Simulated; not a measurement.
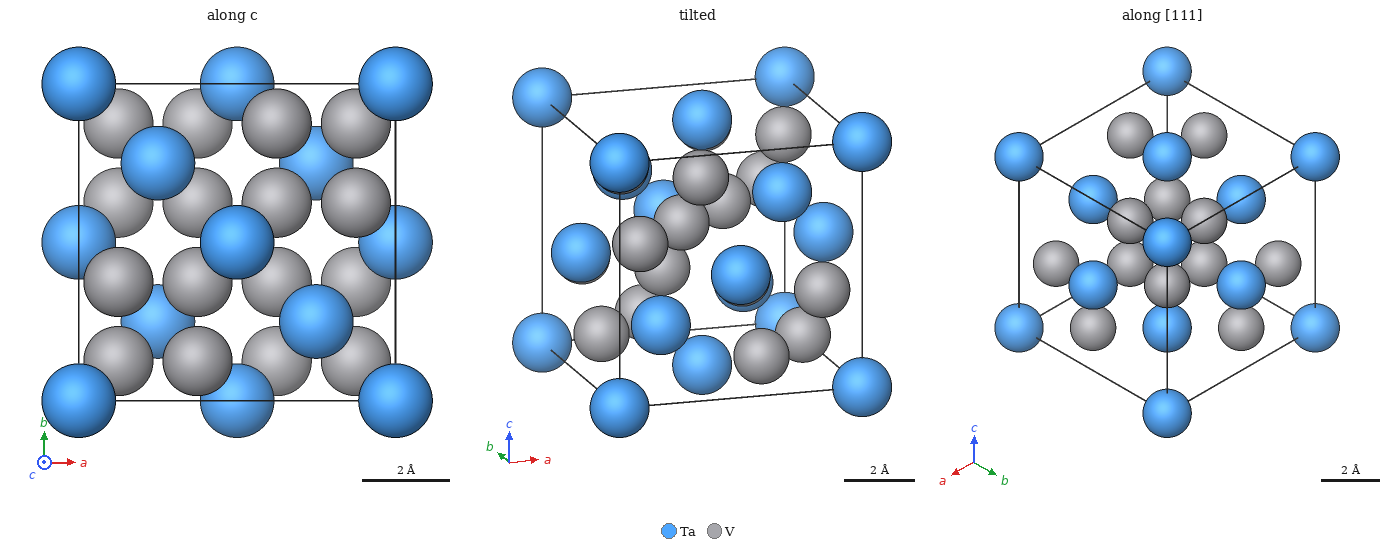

A spheres-only rendering, viewed along the c axis, slightly off an axis and along [111]. The parallelepiped is the conventional unit cell.

Cell: a = 7.30 Å, b = 7.30 Å, c = 7.30 Å, α = 90.00°, β = 90.00°, γ = 90.00°.

### What composition does the cell have?

TaV₂. The cell holds 8 Ta, 16 V, counting shared atoms by their share.

### Give the crystal system and centring.

Face-centred cubic.

### What is the Hermann-Mauguin symbol of the space group?

Fd-3m (No. 227), with Ta on 8a and V on 16d.

### Give the prototype.

Cubic Laves phase (C15, MgCu₂ type).

Starting structure: a structure as deposited in the Crystallography Open Database. Earlier steps of the study may have refined or changed the cell and positions. A calculation with the program used it as input.

At this level of theory the cell isn't at rest (stretched, at -12 GPa), so its distances can differ from those at equilibrium, the more so the softer the solid.

The PBE single point behind this (6 atoms in its input) took 28 s (wall time) on one thread of AMD EPYC 7R13 (Zen 3), with a peak memory of 0.58 GiB. The host was shared, so the time is rough. The program was a development build.
